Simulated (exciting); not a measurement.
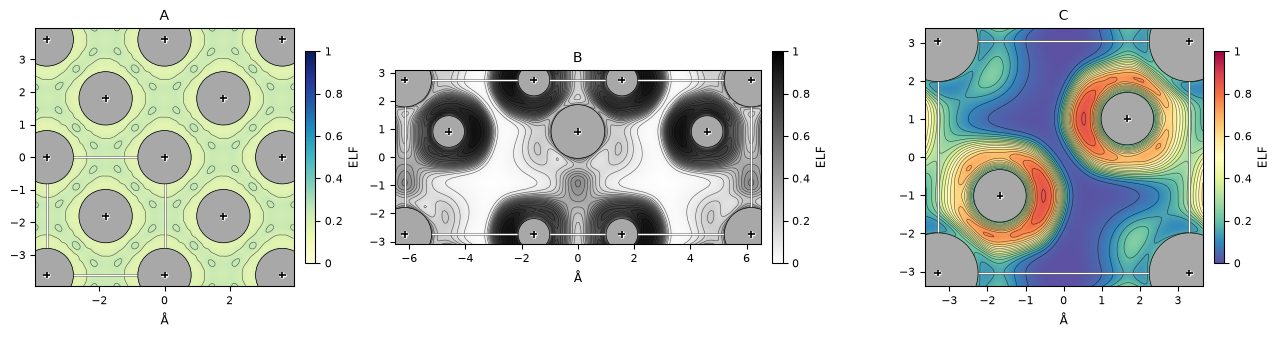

The ELF of 3 systems, each on a plane through atoms (crosses mark nuclei in the plane; grey discs cover the cores).

All numbers below come from exciting, Kohn-Sham DFT of a periodic cell, PBE, all-electron LAPW+lo, shipped species files.

System 1: MoS₂, the (110) plane of the conventional cell. Space group P6₃/mmc.

System 2: TaSe₂, the (110) plane of the conventional cell. Space group P-3m1; a structure from a database of computed crystals, not necessarily the ambient phase; not relaxed (largest force 0.3 eV/Å).

```cif
data_structure
_symmetry_space_group_name_H-M 'P 1'
_symmetry_Int_Tables_number 1
_cell_length_a 3.5098
_cell_length_b 3.5098
_cell_length_c 6.5996
_cell_angle_alpha 90.000
_cell_angle_beta 90.000
_cell_angle_gamma 120.000
_cell_volume 70.41
loop_
_atom_site_label
_atom_site_type_symbol
_atom_site_fract_x
_atom_site_fract_y
_atom_site_fract_z
_atom_site_occupancy
Ta1 Ta 0.00000 0.00000 0.00000 1
Se1 Se 0.33333 0.66667 0.24661 1
Se2 Se 0.66667 0.33333 0.75339 1
```

System 3: Cu, the (001) plane of the conventional cell. Space group Fm-3m.

```
Cu
1.0
     3.61500    0.00000    0.00000
     0.00000    3.61500    0.00000
     0.00000    0.00000    3.61500
Cu
4
Direct
  0.00000 0.00000 0.00000
  0.50000 0.50000 0.00000
  0.50000 0.00000 0.50000
  0.00000 0.50000 0.50000
```

Q: Which map belongs to which system?

A: Panel A is system 3, Cu: the plane holds Cu. Cu–Cu (2.56 Å): the ELF is about 0.25 at the midpoint: no localised pair shows between them. Panel B is system 1, MoS₂: the plane holds Mo and S. Mo–S (2.41 Å): the ELF peaks at about 0.80 in the valence shell of S, 0.9 Å from its nucleus, and is about 0.45 at the midpoint. Panel C is system 2, TaSe₂: the plane holds Ta and Se. Ta–Se (2.60 Å): the ELF peaks at about 0.70 in the valence shell of Se, 1.0 Å from its nucleus, and is about 0.45 at the midpoint.

Timing: 3 timed runs behind this (PBE single point) took 32 s to 21 min of wall time each, on one thread of Arm Neoverse V1 or Arm Neoverse V2. Launch command: `OMP_NUM_THREADS=1 exciting_smp`. The hosts were shared with other jobs.
